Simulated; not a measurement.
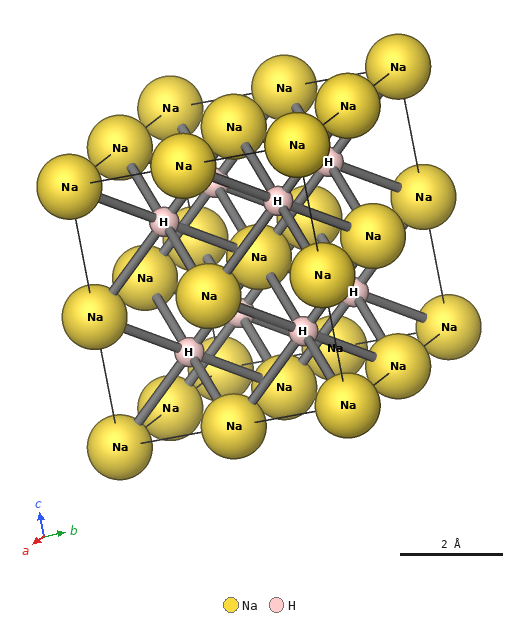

**Figure 1.** The input geometry (ball-and-stick view of the cell of the calculation, seen slightly off an axis). Near neighbours in the crystal (not all of them lie inside the picture): Na has 6 H at 2.47 Å; H has 6 Na at 2.47 Å.

Run report: NaH, molecular dynamics (part 1 of 2)

- system: NaH (16 atoms in the cell)
- method: DFT PBEsol, scalar-relativistic, plane waves, PAW, no spin polarisation

The structure derives from an entry of the Crystallography Open Database. Some settings of this run were made unusual or wrong on purpose.

## Input file
```yaml
crystal:
  lattice:
    - [-4.9442178906, -4.9442178906, 0.0]
    - [0.0, -4.9442178906, 4.9442178906]
    - [-4.9442178906, 0.0, 4.9442178906]
  atoms:
    - { symbol: Na, position: [0.5, 0.0, 0.0] }
    - { symbol: Na, position: [0.0, 0.0, 0.0] }
    - { symbol: Na, position: [0.5, 0.5, 0.0] }
    - { symbol: Na, position: [0.0, 0.5, 0.0] }
    - { symbol: Na, position: [0.5, 0.0, 0.5] }
    - { symbol: Na, position: [0.0, 0.0, 0.5] }
    - { symbol: Na, position: [0.5, 0.5, 0.5] }
    - { symbol: Na, position: [0.0, 0.5, 0.5] }
    - { symbol: H, position: [0.75, 0.25, 0.25] }
    - { symbol: H, position: [0.25, 0.25, 0.25] }
    - { symbol: H, position: [0.75, 0.75, 0.25] }
    - { symbol: H, position: [0.25, 0.75, 0.25] }
    - { symbol: H, position: [0.75, 0.25, 0.75] }
    - { symbol: H, position: [0.25, 0.25, 0.75] }
    - { symbol: H, position: [0.75, 0.75, 0.75] }
    - { symbol: H, position: [0.25, 0.75, 0.75] }
basis:
  ecutwfc: 420
kpoints:
  mp_grid: { grid: [2, 2, 2], shift: [0.5, 0.5, 0.5] }
hamiltonian:
  xc: pbesol
scf:
  occupations: { method: fermi_dirac, width: 0.1034 }
  lower_state_search: "off"
  convergence: { dr2_threshold: 1.0e-07 }
output:
  forces: true
  stress: true
md:
  timestep: 2.0
  n_steps: 30
  ensemble: nve
  temperature: 1200.0
  initial_velocities: maxwell_boltzmann
  seed: 94000
```

Hardware: 4 threads of an x86-64 CPU, shared host.

Launched with:
```bash
dft run input.yaml --threads 4 --pin off --max-ram 5120MiB --backend cpu --events-out ev --progress --plain --runs-dir out
```

## Output
```
Warning: md: disabling space-group detection — thermal motion breaks the input geometry's symmetry, so no spatial operation reduces the k-mesh or symmetrises the density; time reversal is kept, so that k and −k are solved as one point where they differ and the mesh holds both, and exact exchange and, on two spinor components, a DFT+U term hold to it where the run has them: on two components no moment then forms, and a state that bears one, which a typed moment (crystal.atoms[].spin; refused beside efield: under a hybrid functional) reaches, can lie lower, under hf by electronvolts; crystal.symmetry.detect: false (a key that needs symmetry detection or time reversal refuses this as the deck is read) with time_reversal: false beside it drops time reversal too
Warning: output.stress: scf.convergence.dr2_threshold = 1e-7 eV (the SCF's general default) is looser than the 1.6e-9 eV advised for a printed stress (1e-10 eV for each atom of the cell: 16). What an SCF threshold leaves in a stress goes as its square root, and in the free energy as the threshold itself, and one threshold admits the most on a small cell: of the crystals measured, under no hybrid functional and no lock of the moments, on runs that ended without the residual-converged pass, on stresses that held no estimate of that error, the worst erred by over 100 MPa in a component at 1e-7 eV an atom and by under 5 at 1e-10. Set scf.convergence.dr2_threshold to 1.6e-9 eV or tighter. The threshold is an SCF's pass mark: one that does not reach it within its budget of iterations ends unconverged, or closes short of it on a stop that the run arms, and scf.convergence.dr2_threshold's page says what that costs each kind of run
Engine: dft, x86_64-unknown-linux-gnu
Pseudopotentials: kind: paw
Pseudopotential: Na, paw, valence charge 9, recommended cutoff 420 eV (normal), Na.paw
Pseudopotential: H, paw, valence charge 1, recommended cutoff 420 eV (normal), H.paw
Functional definition: PBEsol
  exchange = pbesol_x
  correlation = pbesol_c
Crystal: 16 atoms, lattice volume = 241.726 Å³
Basis set: ecut = 420 eV, 4693 PW (Γ), exchange–correlation on 96×96×96 points (8 copies of the dense FFT grid, shifted against one another)
Bands: 56, of which v1, the nominal top of the filled ones, is band 40 counted from 1 (39 counted from 0)
Symmetry: 1 space group operations
k-points: 4 of 8 (time reversal used)
Non-local potential: Na, projectors of the file, l = 0: 3, l = 1: 2, l = 2: 1
Non-local potential: H, projectors of the file, l = 0: 2, l = 1: 1
PAW form: soft (Blöchl's): semilocal exchange-correlation on the pseudo side does not see the compensation charge
PAW frozen core: Na, regenerated for the run's functional, and the local potential with it (the file was generated under x = pbe(κ = 0.804, μ = 0.2195149727645171), c = pbe(β = 0.06672455060314922))
PAW one-centre angular grid: Na, 110 points (default); XC on 64 Gauss nodes
PAW one-centre angular grid: H, 110 points (default); XC on 64 Gauss nodes
Initial density: superposition of atomic densities (neutral atoms: chi_scale 0, normalization atom), corrected by the library's trained network
Initial wavefunctions: pseudopotential atomic-orbital guess
Functional: x = pbesol(κ = 0.804, μ = 0.12345679012345678), c = pbesol(β = 0.046)
SCF iter   1: F=—  HF=-11935.180811 eV  |F-HF|=—  |Δ(HF+E_count)|=         —  Δρ=6.35e-3  dr2=8.57e-2  ethr=1.77e-3  ⟨swp⟩=9.8  Hψ=1081  notcnv=0  defer=1
preconditioner: auto → Resta (q_TF=auto, 2.269 Å⁻¹)  ε∞=2.5  [insulator: Δε(μ)=3.943 eV  Ē_g=7.694 eV  σ=0.103 eV  W_gap=1.00  n_scr=58 (ndim 8)  ℏωp=9.6 eV  f_vac=0.000  D(μ)=0.00/eV (n_scr^D=0)  ε∞_Penn≈2.5]
SCF iter   2: F=—  HF=-11935.152739 eV  |F-HF|=—  |Δ(HF+E_count)|=   2.81e-2  Δρ=2.48e-3  dr2=1.55e-2  ethr=1.07e-4  ⟨swp⟩=2.0  Hψ=267  notcnv=0  defer=3
SCF iter   3: F=—  HF=-11935.147539 eV  |F-HF|=—  |Δ(HF+E_count)|=   5.20e-3  Δρ=2.40e-4  dr2=1.22e-4  ethr=1.94e-5  ⟨swp⟩=2.0  Hψ=235  notcnv=0  defer=3
SCF iter   4: F=—  HF=-11935.147574 eV  |F-HF|=—  |Δ(HF+E_count)|=   3.49e-5  Δρ=1.01e-4  dr2=1.47e-5  ethr=1.53e-7  ⟨swp⟩=2.2  Hψ=267  notcnv=0  defer=3
SCF iter   5: F=—  HF=-11935.147422 eV  |F-HF|=—  |Δ(HF+E_count)|=   1.51e-4  Δρ=9.40e-6  dr2=9.42e-8  ethr=1.25e-10  ⟨swp⟩=3.0  Hψ=691  notcnv=0
SCF iter   6: F=-11935.147422 eV  HF=-11935.147422 eV  |F-HF|=1.40e-8  |Δ(HF+E_count)|=   9.18e-8  Δρ=2.76e-6  dr2=7.10e-9  ethr=1.18e-10  ⟨swp⟩=2.0  Hψ=626  notcnv=0
SCF 1 converged in 6 iterations: F = -11935.147422 eV  dr2 = 7.10e-9
  greatest PAW one-centre occupation: 0.999 electrons in one spin orbital (limit 2), on the Na atom at site 0 (counted from 0), in its partial waves of l = 0
md step     0: t =     0.00 fs  T =  1200.0 K  F+E_penalty+E_count = -11935.14742224 eV  E_kin = 2.326680 eV  conserved = -11932.82074226 eV  P_inst = -0.7967 GPa  (6 SCF iters)
Initial density: handed on by an earlier stage of this run
Initial wavefunctions: those handed on with the density
iter 1 solved again at ethr=1.56e-4 eV; its pass at ethr=3.10e-3 eV (dr2=1.25e-1 eV) is discarded
SCF iter   1: F=—  HF=-11935.108671 eV  |F-HF|=—  |Δ(HF+E_count)|=         —  Δρ=5.99e-3  dr2=1.27e-1  ethr=1.56e-4  ⟨swp⟩=1.5  Hψ=1092  notcnv=0
preconditioner: auto → Resta (q_TF=auto, 2.269 Å⁻¹)  ε∞=2.5  [insulator: Δε(μ)=3.918 eV  Ē_g=7.751 eV  σ=0.103 eV  W_gap=1.00  n_scr=58 (ndim 8)  ℏωp=9.6 eV  f_vac=0.000  D(μ)=0.00/eV (n_scr^D=0)  ε∞_Penn≈2.5]
SCF iter   2: F=—  HF=-11935.079376 eV  |F-HF|=—  |Δ(HF+E_count)|=   2.93e-2  Δρ=3.09e-3  dr2=3.55e-2  ethr=1.56e-4  ⟨swp⟩=1.0  Hψ=224  notcnv=0
SCF iter   3: F=—  HF=-11935.068826 eV  |F-HF|=—  |Δ(HF+E_count)|=   1.05e-2  Δρ=2.51e-4  dr2=2.30e-4  ethr=4.44e-5  ⟨swp⟩=2.0  Hψ=256  notcnv=0
SCF iter   4: F=—  HF=-11935.068870 eV  |F-HF|=—  |Δ(HF+E_count)|=   4.41e-5  Δρ=9.01e-5  dr2=1.23e-5  ethr=2.87e-7  ⟨swp⟩=2.0  Hψ=384  notcnv=0
SCF iter   5: F=—  HF=-11935.068758 eV  |F-HF|=—  |Δ(HF+E_count)|=   1.12e-4  Δρ=2.23e-5  dr2=9.14e-7  ethr=1.54e-8  ⟨swp⟩=2.0  Hψ=384  notcnv=0
SCF iter   6: F=-11935.068759 eV  HF=-11935.068759 eV  |F-HF|=3.04e-8  |Δ(HF+E_count)|=   4.95e-7  Δρ=3.35e-6  dr2=3.10e-8  ethr=1.25e-10  ⟨swp⟩=4.0  Hψ=720  notcnv=0
SCF 2 converged in 6 iterations: F = -11935.068759 eV  dr2 = 3.10e-8
  greatest PAW one-centre occupation: 0.999 electrons in one spin orbital (limit 2), on the Na atom at site 7 (counted from 0), in its partial waves of l = 0
md step     1: t =     2.00 fs  T =  1159.9 K  F+E_penalty+E_count = -11935.06875897 eV  E_kin = 2.249020 eV  conserved = -11932.81973854 eV  P_inst = -0.7517 GPa  (6 SCF iters)
[... from here on the SCF iterations and repeated set-up lines of each step are left out, up to the last step ...]
SCF 3 converged in 6 iterations: F = -11934.849799 eV  dr2 = 3.92e-8
md step     2: t =     4.00 fs  T =  1048.5 K  F+E_penalty+E_count = -11934.84979870 eV  E_kin = 2.033006 eV  conserved = -11932.81679302 eV  P_inst = -0.6274 GPa  (6 SCF iters)
SCF 4 converged in 6 iterations: F = -11934.539397 eV  dr2 = 2.97e-8
md step     3: t =     6.00 fs  T =   890.7 K  F+E_penalty+E_count = -11934.53939717 eV  E_kin = 1.727047 eV  conserved = -11932.81235010 eV  P_inst = -0.4525 GPa  (6 SCF iters)
SCF 5 converged in 6 iterations: F = -11934.209809 eV  dr2 = 1.98e-8
md step     4: t =     8.00 fs  T =   723.3 K  F+E_penalty+E_count = -11934.20980899 eV  E_kin = 1.402426 eV  conserved = -11932.80738307 eV  P_inst = -0.2653 GPa  (6 SCF iters)
SCF 6 converged in 5 iterations: F = -11933.940151 eV  dr2 = 6.84e-8
md step     5: t =    10.00 fs  T =   586.3 K  F+E_penalty+E_count = -11933.94015141 eV  E_kin = 1.136741 eV  conserved = -11932.80341033 eV  P_inst = -0.1028 GPa  (5 SCF iters)
SCF 7 converged in 4 iterations: F = -11933.792818 eV  dr2 = 5.21e-8
md step     6: t =    12.00 fs  T =   511.1 K  F+E_penalty+E_count = -11933.79281795 eV  E_kin = 0.990932 eV  conserved = -11932.80188565 eV  P_inst = 0.0070 GPa  (4 SCF iters)
SCF 8 converged in 4 iterations: F = -11933.791641 eV  dr2 = 4.94e-8
md step     7: t =    14.00 fs  T =   509.7 K  F+E_penalty+E_count = -11933.79164095 eV  E_kin = 0.988325 eV  conserved = -11932.80331605 eV  P_inst = 0.0489 GPa  (4 SCF iters)
SCF 9 converged in 4 iterations: F = -11933.914332 eV  dr2 = 3.45e-8
md step     8: t =    16.00 fs  T =   571.1 K  F+E_penalty+E_count = -11933.91433208 eV  E_kin = 1.107355 eV  conserved = -11932.80697725 eV  P_inst = 0.0231 GPa  (4 SCF iters)
SCF 10 converged in 4 iterations: F = -11934.103439 eV  dr2 = 1.68e-8
md step     9: t =    18.00 fs  T =   666.4 K  F+E_penalty+E_count = -11934.10343934 eV  E_kin = 1.291994 eV  conserved = -11932.81144562 eV  P_inst = -0.0554 GPa  (4 SCF iters)
SCF 11 converged in 6 iterations: F = -11934.288397 eV  dr2 = 2.11e-8
md step    10: t =    20.00 fs  T =   759.8 K  F+E_penalty+E_count = -11934.28839738 eV  E_kin = 1.473105 eV  conserved = -11932.81529259 eV  P_inst = -0.1592 GPa  (6 SCF iters)
SCF 12 converged in 4 iterations: F = -11934.408164 eV  dr2 = 6.62e-8
md step    11: t =    22.00 fs  T =   820.4 K  F+E_penalty+E_count = -11934.40816360 eV  E_kin = 1.590670 eV  conserved = -11932.81749397 eV  P_inst = -0.2520 GPa  (4 SCF iters)
SCF 13 converged in 5 iterations: F = -11934.427748 eV  dr2 = 1.27e-8
md step    12: t =    24.00 fs  T =   830.4 K  F+E_penalty+E_count = -11934.42774771 eV  E_kin = 1.610138 eV  conserved = -11932.81760940 eV  P_inst = -0.2992 GPa  (5 SCF iters)
SCF 14 converged in 5 iterations: F = -11934.345953 eV  dr2 = 1.03e-8
md step    13: t =    26.00 fs  T =   789.2 K  F+E_penalty+E_count = -11934.34595320 eV  E_kin = 1.530201 eV  conserved = -11932.81575230 eV  P_inst = -0.2796 GPa  (5 SCF iters)
SCF 15 converged in 5 iterations: F = -11934.193603 eV  dr2 = 2.30e-8
md step    14: t =    28.00 fs  T =   712.2 K  F+E_penalty+E_count = -11934.19360340 eV  E_kin = 1.380967 eV  conserved = -11932.81263647 eV  P_inst = -0.1923 GPa  (5 SCF iters)
SCF 16 converged in 5 iterations: F = -11934.021904 eV  dr2 = 8.16e-9
md step    15: t =    30.00 fs  T =   625.4 K  F+E_penalty+E_count = -11934.02190376 eV  E_kin = 1.212565 eV  conserved = -11932.80933878 eV  P_inst = -0.0570 GPa  (5 SCF iters)
SCF 17 converged in 5 iterations: F = -11933.884839 eV  dr2 = 2.24e-8
md step    16: t =    32.00 fs  T =   555.9 K  F+E_penalty+E_count = -11933.88483861 eV  E_kin = 1.077911 eV  conserved = -11932.80692806 eV  P_inst = 0.0944 GPa  (5 SCF iters)
SCF 18 converged in 4 iterations: F = -11933.820817 eV  dr2 = 7.03e-8
md step    17: t =    34.00 fs  T =   523.1 K  F+E_penalty+E_count = -11933.82081698 eV  E_kin = 1.014293 eV  conserved = -11932.80652373 eV  P_inst = 0.2292 GPa  (4 SCF iters)
SCF 19 converged in 4 iterations: F = -11933.835498 eV  dr2 = 4.62e-8
md step    18: t =    36.00 fs  T =   529.7 K  F+E_penalty+E_count = -11933.83549795 eV  E_kin = 1.026961 eV  conserved = -11932.80853731 eV  P_inst = 0.3252 GPa  (4 SCF iters)
SCF 20 converged in 4 iterations: F = -11933.897399 eV  dr2 = 2.89e-8
md step    19: t =    38.00 fs  T =   560.0 K  F+E_penalty+E_count = -11933.89739923 eV  E_kin = 1.085753 eV  conserved = -11932.81164647 eV  P_inst = 0.3750 GPa  (4 SCF iters)
SCF 21 converged in 6 iterations: F = -11933.957489 eV  dr2 = 2.50e-8
md step    20: t =    40.00 fs  T =   589.7 K  F+E_penalty+E_count = -11933.95748901 eV  E_kin = 1.143344 eV  conserved = -11932.81414459 eV  P_inst = 0.3820 GPa  (6 SCF iters)
SCF 22 converged in 5 iterations: F = -11933.975024 eV  dr2 = 1.52e-8
md step    21: t =    42.00 fs  T =   598.1 K  F+E_penalty+E_count = -11933.97502414 eV  E_kin = 1.159649 eV  conserved = -11932.81537475 eV  P_inst = 0.3562 GPa  (5 SCF iters)
SCF 23 converged in 5 iterations: F = -11933.929485 eV  dr2 = 9.08e-9
md step    22: t =    44.00 fs  T =   574.6 K  F+E_penalty+E_count = -11933.92948533 eV  E_kin = 1.114145 eV  conserved = -11932.81534003 eV  P_inst = 0.3131 GPa  (5 SCF iters)
SCF 24 converged in 5 iterations: F = -11933.822046 eV  dr2 = 1.21e-8
md step    23: t =    46.00 fs  T =   519.9 K  F+E_penalty+E_count = -11933.82204618 eV  E_kin = 1.008085 eV  conserved = -11932.81396112 eV  P_inst = 0.2713 GPa  (5 SCF iters)
SCF 25 converged in 5 iterations: F = -11933.676991 eV  dr2 = 6.56e-9
md step    24: t =    48.00 fs  T =   446.7 K  F+E_penalty+E_count = -11933.67699096 eV  E_kin = 0.866095 eV  conserved = -11932.81089593 eV  P_inst = 0.2435 GPa  (5 SCF iters)
SCF 26 converged in 5 iterations: F = -11933.544469 eV  dr2 = 8.31e-9
md step    25: t =    50.00 fs  T =   380.5 K  F+E_penalty+E_count = -11933.54446946 eV  E_kin = 0.737764 eV  conserved = -11932.80670548 eV  P_inst = 0.2262 GPa  (5 SCF iters)
SCF 27 converged in 4 iterations: F = -11933.488173 eV  dr2 = 4.96e-8
md step    26: t =    52.00 fs  T =   352.8 K  F+E_penalty+E_count = -11933.48817334 eV  E_kin = 0.683986 eV  conserved = -11932.80418724 eV  P_inst = 0.2028 GPa  (4 SCF iters)
SCF 28 converged in 4 iterations: F = -11933.544297 eV  dr2 = 5.39e-8
md step    27: t =    54.00 fs  T =   380.9 K  F+E_penalty+E_count = -11933.54429735 eV  E_kin = 0.738463 eV  conserved = -11932.80583453 eV  P_inst = 0.1622 GPa  (4 SCF iters)
SCF 29 converged in 4 iterations: F = -11933.687986 eV  dr2 = 5.96e-8
md step    28: t =    56.00 fs  T =   452.7 K  F+E_penalty+E_count = -11933.68798590 eV  E_kin = 0.877689 eV  conserved = -11932.81029658 eV  P_inst = 0.1159 GPa  (4 SCF iters)
SCF 30 converged in 4 iterations: F = -11933.851212 eV  dr2 = 8.31e-8
md step    29: t =    58.00 fs  T =   534.6 K  F+E_penalty+E_count = -11933.85121218 eV  E_kin = 1.036549 eV  conserved = -11932.81466328 eV  P_inst = 0.0907 GPa  (4 SCF iters)
iter 1 solved again at ethr=1.08e-4 eV; its pass at ethr=3.10e-3 eV (dr2=8.66e-2 eV) is discarded
SCF iter   1: F=—  HF=-11933.993083 eV  |F-HF|=—  |Δ(HF+E_count)|=         —  Δρ=4.76e-3  dr2=8.71e-2  ethr=1.08e-4  ⟨swp⟩=1.5  Hψ=1045  notcnv=0
preconditioner: auto → Resta (q_TF=auto, 2.269 Å⁻¹)  ε∞=2.5  [insulator: Δε(μ)=3.568 eV  Ē_g=7.676 eV  σ=0.103 eV  W_gap=1.00  n_scr=58 (ndim 8)  ℏωp=9.6 eV  f_vac=0.000  D(μ)=0.00/eV (n_scr^D=0)  ε∞_Penn≈2.5]
SCF iter   2: F=—  HF=-11933.971999 eV  |F-HF|=—  |Δ(HF+E_count)|=   2.11e-2  Δρ=2.43e-3  dr2=2.32e-2  ethr=1.08e-4  ⟨swp⟩=1.5  Hψ=226  notcnv=0
SCF iter   3: F=—  HF=-11933.964798 eV  |F-HF|=—  |Δ(HF+E_count)|=   7.20e-3  Δρ=1.90e-4  dr2=1.29e-4  ethr=2.90e-5  ⟨swp⟩=2.0  Hψ=252  notcnv=0
SCF iter   4: F=—  HF=-11933.964823 eV  |F-HF|=—  |Δ(HF+E_count)|=   2.50e-5  Δρ=7.71e-5  dr2=8.80e-6  ethr=1.61e-7  ⟨swp⟩=2.0  Hψ=352  notcnv=0
SCF iter   5: F=—  HF=-11933.964742 eV  |F-HF|=—  |Δ(HF+E_count)|=   8.13e-5  Δρ=1.47e-5  dr2=5.25e-7  ethr=1.10e-8  ⟨swp⟩=2.0  Hψ=384  notcnv=0
SCF iter   6: F=-11933.964742 eV  HF=-11933.964742 eV  |F-HF|=2.37e-8  |Δ(HF+E_count)|=   3.64e-7  Δρ=3.13e-6  dr2=2.68e-8  ethr=1.25e-10  ⟨swp⟩=4.0  Hψ=592  notcnv=0
SCF 31 converged in 6 iterations: F = -11933.964742 eV  dr2 = 2.68e-8
md step    30: t =    60.00 fs  T =   591.7 K  F+E_penalty+E_count = -11933.96474245 eV  E_kin = 1.147306 eV  conserved = -11932.81743665 eV  P_inst = 0.1078 GPa  (6 SCF iters)
```

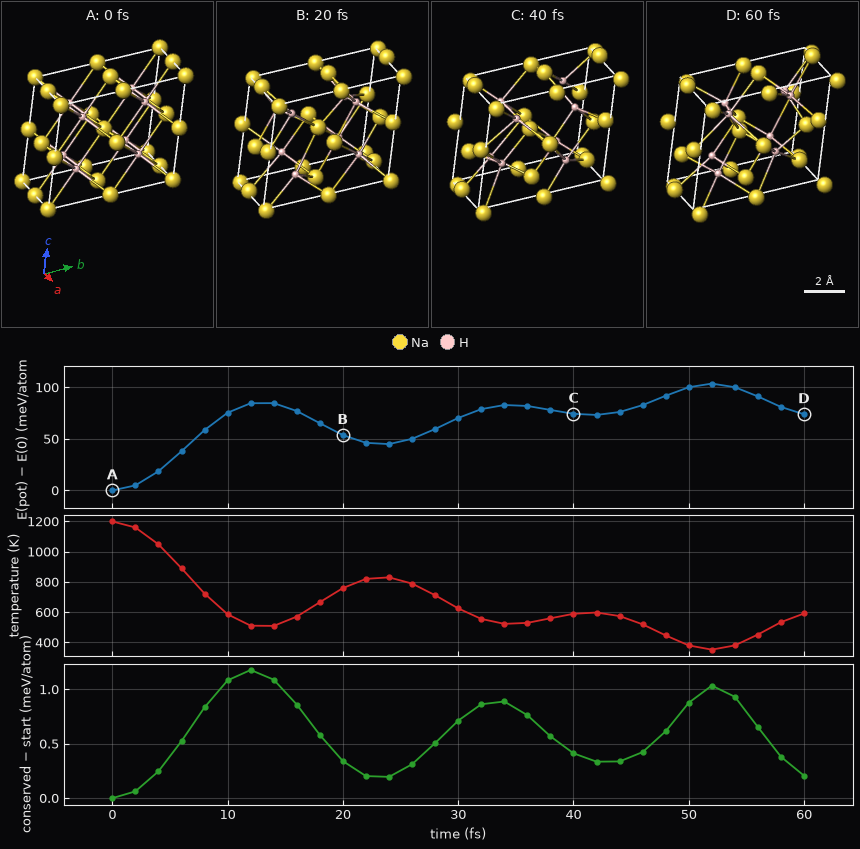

**Figure 2.** Frames of the molecular dynamics (ball-and-stick, reduced simulation cell, seen slightly off an axis) above the curves, on which the letters mark them. The trajectory kept here has 31 frames over 60 fs. The temperature starts at 1200 K, ranges from 353 to 1200 K and averages 514 K over the second half. The potential energy ends 73.9 meV/atom above its first value. The conserved quantity stays within 1.2 meV/atom. With the common drift removed, the root-mean-square displacement is 0.39 Å.

```
SCF converged after 6 iterations
Free energy (F): -11933.964742 eV
Harris-Foulkes:  -11933.964742 eV  (|F-HF|=2.37e-8)
Internal energy: -11933.964742 eV  (E = F + TS)
E sigma→0 (E₀):  -11933.964742 eV
Entropy (-TS):   -0.000000 eV (-0.000 meV/atom)
Fermi energy:    2.391897 eV
--- Per-component energies (eV) ---
  E_band       = -1843.346789
  E_kinetic    = 1068.732593
  E_local      = -10906.318949  (includes V_loc(G=0)·N_el)
  E_nonlocal   = 937.992497
  E_hartree    = 3929.187718
  E_xc         = -376.137357
  E_vxc        = -487.062854  (∫ρ·V_xc dr)
  E_paw        = -2030.356340  (= ΣΔE_a)
  E_vpaw       = -315.056971  (= ΣTr[D̂ρ^β])
  E_aug_tail   = -0.008663  (compensation charges beyond the density's cutoff)
  E_ewald      = -4557.493792
  E_core_change = 0.437550  (= ΣΔE_core)
  E_smearing   = -0.000000  (= −TS)
  E_closure    = -0.000000  (closes the sum)
  Σ components = -11933.964742   (vs F -11933.964742, Δ=0.00e0)
```

The PBEsol dynamics run behind this (16 atoms in its input) took 32 s on 4 threads (processor not recorded). The program was a development build.
